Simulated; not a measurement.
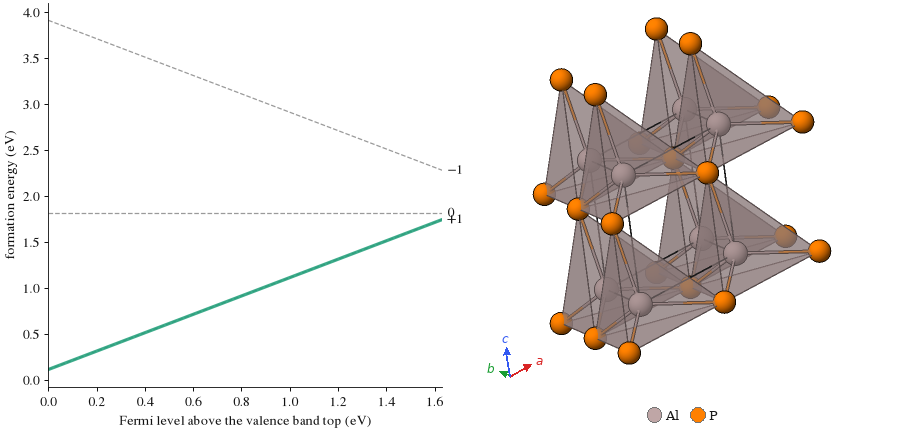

The picture above shows the formation energy of each charge state against the Fermi level for substitution (removed Al, added Si) in AlP. The thick line follows the lowest charge state; the axis spans the host's computed gap. The cell is drawn beside the plot.

The given structure:
```xyz
2
Lattice="0.0000 2.7537 2.7537 2.7537 0.0000 2.7537 2.7537 2.7537 0.0000" Properties=species:S:1:pos:R:3 pbc="T T T"
Al    0.0000    0.0000    0.0000
P     4.1305    4.1305    4.1305
```

Calculation: charge states of a point defect in a periodic supercell, each relaxed, energies over the elements' standard states with the Fermi level at the host's valence band top, point-charge and potential alignment terms added, no band filling term, levels over that top; plane waves with PAW datasets; energies extrapolated to zero smearing. Level: PBE, allowed.

- host atoms in supercell: 32
- wave cutoff: 420 eV
- k mesh: 2×2×2
- occupations: Gaussian
- smearing width: 0.01 eV
- k shift: (0.5, 0.5, 0.5) (mesh steps)
- start displacement: 0.05 Å
- defect kind: substitution
- removed element: Al
- added element: Si
- defect place: (0, 0, 0) (fraction of the host cell vector)
- host gap: 1.632 eV
- static dielectric xx yy zz: (10.38, 10.38, 10.38)

Q: Where do the charge transition levels lie?

A: Of the charges run, +1 is the lowest at every Fermi level in the gap, so no transition level between them lies inside it.

Q: Which charge is stable in p-type, intrinsic and n-type conditions?

A: Of the charges run, the lowest is +1 at the valence band top, +1 at mid-gap and +1 at the conduction band bottom, 1.63 eV higher.

Q: What is the formation energy at mid-gap?

A: With the Fermi level at mid-gap the formation energy is 0.9 eV against the elements' standard states.

Keep in mind: a crossing between the sampled k points may be missed; charged cell in a neutralising background; coarse k mesh; fractional moment from partly filled bands; narrow smearing for a metal; potential alignment in doubt; random start near the defect, other minima possible; small supercell.

Wall-clock times with 32 atoms in the input: PBE single point, 3.9 s on 4 threads of Arm Neoverse V1; PBE relaxation (3 runs), 15 to 44 s each on 4 threads of AMD EPYC 9R45 (Zen 5). Launch command of the longest: `dft run input.yaml --threads 4 --pin off --max-ram 10240MiB --backend cpu --events-out ev --progress --plain --runs-dir out`. This isn't a like-for-like benchmark. The machines were shared, and the program was a development build.
